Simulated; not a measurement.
Cl: several calculations on one system

## 1. Relaxation

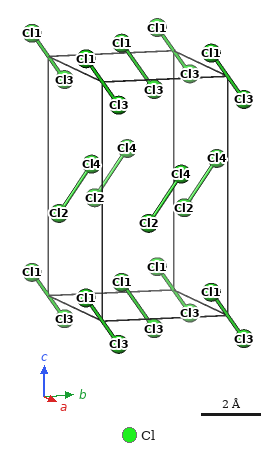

This is the input geometry for a relaxation of crystalline Cl (set up in Cmce). A ball-and-stick model of the conventional cell (2 times the calculation's cell), seen slightly off an axis. Lengths and directions refer to the drawn axes.

Theory: DFT PBEsol, scalar-relativistic, plane waves, PAW.

Input file:
```yaml
crystal:
  lattice:
    - [3.12, -2.24, 0.0]
    - [3.12, 2.24, 0.0]
    - [0.0, 0.0, 8.26]
  atoms:
    - { symbol: Cl, position: [0.13, 0.87, 0.1] }
    - { symbol: Cl, position: [0.63, 0.37, 0.4] }
    - { symbol: Cl, position: [0.87, 0.13, 0.9] }
    - { symbol: Cl, position: [0.37, 0.63, 0.6] }
basis:
  ecutwfc: 420
kpoints:
  mp_grid: { grid: [8, 8, 4] }
hamiltonian:
  xc: pbesol
scf:
  occupations: { method: gaussian, width: 0.02 }
output:
  forces: true
  stress: true
  eigenvalues: true
  write_density: true
  write_potential: true
  elf: true
  volumetric_format: npy
relax:
  adjacent_minimum: "off"
  f_tol: 0.005
  max_steps: 80
  cell: { stress_tol: 0.05 }
```

Command:
```bash
dft run input.yaml --threads 4 --pin off --max-ram 9216MiB --backend cpu --events-out ev --progress --plain --runs-dir out
```

Where does the relaxation end?

The largest moves relative to the cell, 0.090 Å, are those of Cl1, Cl2, Cl3 and Cl4. Cl3 goes along [0 −1 −3]. Cell: a 6.240 → 6.882 Å (+10.3 %), b 4.480 → 3.880 Å (−13.4 %), c 8.260 → 8.011 Å (−3.0 %). Volume −7.4 %. Some distances before and after: Cl1–Cl3 2.021 → 2.033 Å. The space group stays Cmce (No. 64). The energy falls by 28.1 meV per atom in 8 accepted moves (10 points after the start). Largest force component: 0.22 eV/Å at the start, 0.001 eV/Å at the end. The pressure goes from −1.02 to 0.00 GPa. The line search rejected the trial step at point 2 of the run, counted from 0. The SCF was repeated once at an unchanged geometry on a basis and grid sized afresh for the cell, which shifted the energy by 0.2 meV per atom at most. The run took 21 s on 4 threads of Arm Neoverse V2 (shared host), peak memory 0.46 GiB.

After the run, drawn alike:

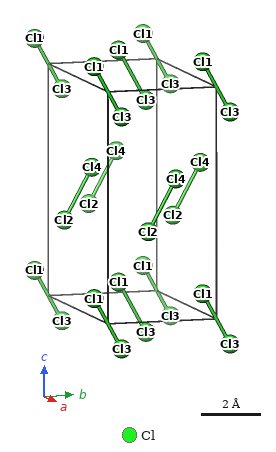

## 2. Relaxation

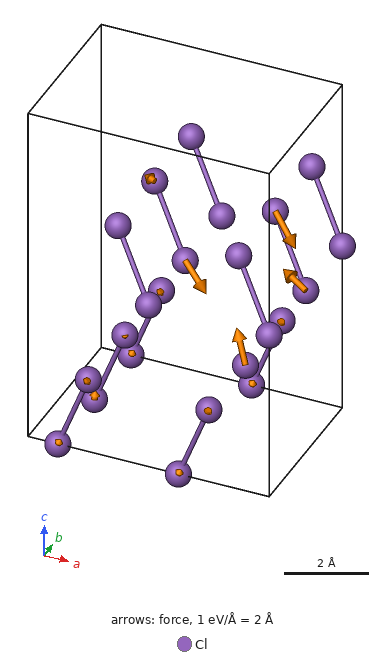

Starting geometry of a defect cell of composition Cl with the computed forces as orange arrows. The picture is a ball-and-stick view of the cell of the calculation (origin shifted), seen slightly off an axis.

Case: Cl vacancy, atoms relaxed.

All numbers below come from DFT PBEsol, scalar-relativistic, plane waves, PAW. (plane-wave cutoff 420 eV; k-point mesh 4 × 4 × 4; occupations gaussian; smearing width 0.05 eV; no spin polarisation; atoms relaxed in a fixed cell; force threshold 0.02 eV/Å; at most 50 steps)

**What follows when this structure is relaxed?**

It isn't relaxed: the largest force vector, on a Cl atom, is 0.52 eV/Å. The final displacements follow the starting forces only in part (cosine between the two patterns 0.46). After 14 accepted moves (15 points after the start) the energy has fallen by 0.391 eV per cell of the calculation. Largest force component: 0.45 eV/Å at the start, 0.015 eV/Å at the end. 1 step only repeated the SCF at the same geometry. The forces were under the threshold at step 9 (counted from 0), but the run went on from there. The atom that moves furthest is a Cl atom (0.39 Å along [3 0 −2]). The cell stays as it was. Near-neighbour distances that change, for instance: Cl–Cl 2.952 → 2.223 Å, Cl–Cl 2.033 → 2.207 Å, Cl–Cl 2.033 → 2.010 Å, Cl–Cl 2.033 → 2.038 Å. New near contacts form: Cl–Cl (2.95 → 2.22 Å). Cost: 4.8 min on 4 threads of Arm Neoverse V2, on a shared host, peak memory 1.2 GiB.

Limits of the set-up: the cell has an odd number of electrons but was run without spin polarisation; the periodic images lie only 7.8 Å apart, so the values are limited by the cell's size.

## 3. Vacancy jump

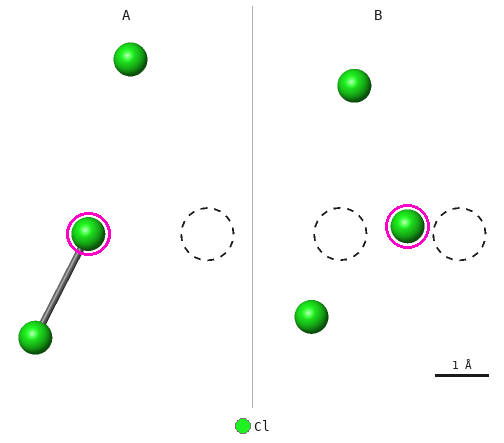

A vacancy jump of chlorine in Cl (Cmce phase), in a neutral cell with 15 atoms, whose images lie 7.8 Å apart. One frame is the relaxed vacancy; in the other the neighbouring Cl atom (ringed) was set half-way along its jump of 2.03 Å and all atoms were relaxed in the symmetry of that start. Dashed circles mark empty sites. A ball-and-stick model of the slice 3.8 Å thick through the jump, out to 3.4 Å from its middle, seen across the jump.

These are results of DFT PBEsol, scalar-relativistic, plane waves, PAW, not measurements. (plane-wave cutoff 420 eV; k-point mesh 4 × 4 × 4; occupations gaussian; smearing width 0.05 eV; no spin polarisation; atoms relaxed in a fixed cell; force threshold 0.02 eV/Å).

Which frame is the half-way one, and how far apart are the two in energy?

Answer. Frame B is the half-way start after relaxation. It lies 0.14 eV below the relaxed vacancy. The atom stays half-way, on the straight line, and this state lies lower. The vacancy kept the symmetry of its start, so it may not be in its lowest state. There it has 4 Cl as nearest neighbours, the closest at 2.52 Å. Both cells are metallic on the mesh.

Limits of the set-up: the cell has an odd number of electrons but was run without spin polarisation; the periodic images lie only 7.8 Å apart, so the values are limited by the cell's size.
